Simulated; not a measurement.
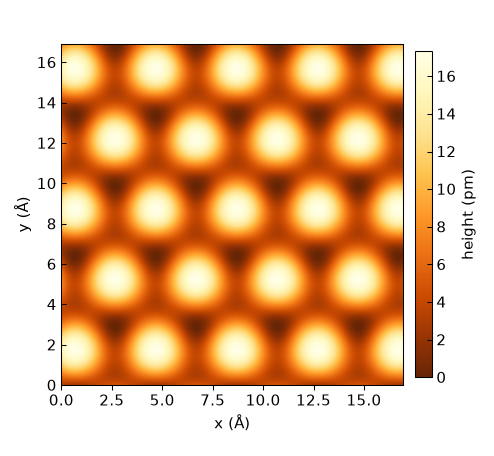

Simulated STM image (constant-current image at a set point of 5.8 × 10⁻⁷ e/Å³, sample bias −2.00 V).

The STM signal is simulated in the Tersoff–Hamann approximation. Zero bias is put in the middle of the gap by convention. Bias windows are sharp sums over the levels of the k mesh.

Read the surface lattice from the image: type, spacings and angle.

Answer. The pattern repeats on a hexagonal lattice with shortest vectors of 4.0 Å at 60° (or 120°), a cell of 14.1 Å², with 1 maximum above 60 % of the range in each cell.

The surface:

Monolayer InSe. The brightest spots lie over the top Se atoms; the darkest points are over the In atoms 1.3 Å below the top plane.

All numbers here come from an electronic-structure code, DFT PBE+D3(BJ), scalar-relativistic, plane waves, PAW. Cutoff 420 eV, 24 × 24 k-points, Gaussian smearing 0.05 eV, dipole correction. No spin polarisation. Spin–orbit coupling is left out; with In it can shift levels and gaps. The run warns that the functional's potential is rough in the thin density of the vacuum, where the tip is; weak contrasts and barriers may feel it.

Timing: 3 timed runs behind this (inputs of 4 atoms) took 49 s to 4.3 min of wall time each, on one thread of AMD EPYC 7571. Among them: PBE+D3(BJ) relaxation, 49 s. The hosts were shared, so the times are rough. The program was a development build.
